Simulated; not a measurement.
System: HRh12Cl (slab).

```cif
data_structure
_symmetry_space_group_name_H-M 'P 1'
_symmetry_Int_Tables_number 1
_cell_length_a 5.4163
_cell_length_b 5.4163
_cell_length_c 22.8602
_cell_angle_alpha 90.000
_cell_angle_beta 90.000
_cell_angle_gamma 120.000
_cell_volume 580.80
loop_
_atom_site_label
_atom_site_type_symbol
_atom_site_fract_x
_atom_site_fract_y
_atom_site_fract_z
_atom_site_occupancy
Rh1 Rh 0.33333 0.16667 0.34995 1
Rh2 Rh 0.33333 0.66667 0.34995 1
Rh3 Rh 0.83333 0.16667 0.34995 1
Rh4 Rh 0.83333 0.66667 0.34995 1
Rh5 Rh 0.66570 0.33236 0.44384 1
Rh6 Rh 0.66599 0.83190 0.44895 1
Rh7 Rh 0.16672 0.33235 0.44384 1
Rh8 Rh 0.16713 0.83420 0.44301 1
Rh9 Rh 0.00132 0.50251 0.53769 1
Rh10 Rh 0.99668 0.99271 0.54104 1
Rh11 Rh 0.49969 0.49928 0.54028 1
Rh12 Rh 0.49617 0.99271 0.54103 1
Cl1 Cl 0.33292 0.16533 0.62463 1
H1 H 0.83567 0.17130 0.57983 1
```

Computed without spin polarisation.

Method: DFT PBE, scalar-relativistic, plane waves, PAW.

**Predict the valence pseudo-density between the atoms.**

Rh–Rh (2.71 Å): ρ is about 0.36 e/Å³ halfway.

**Metal or insulator at this level of theory?**

It has no gap at the Fermi level in this calculation.

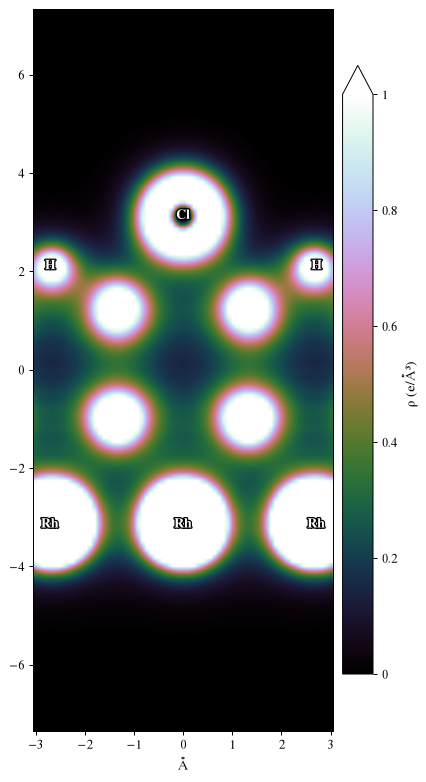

Computed valence pseudo-density on the (010) plane of the calculation cell, a cut from vacuum to vacuum. Atoms just off the plane (Rh, 0.8 Å away) can leave unmarked features too.

In a PAW calculation such maps are meaningful between the atoms, not at the nuclei.

Cost: the PBE single point behind this (14 atoms in its input) took 9.7 s of wall time on 4 threads of Intel Xeon 6975P-C (Granite Rapids), with a peak memory of 1.8 GiB. The command was `dft run input.yaml --threads 4 --pin off --max-ram 10240MiB --backend cpu --events-out ev --progress --plain --runs-dir out`. The host was shared, and the program was a development build.
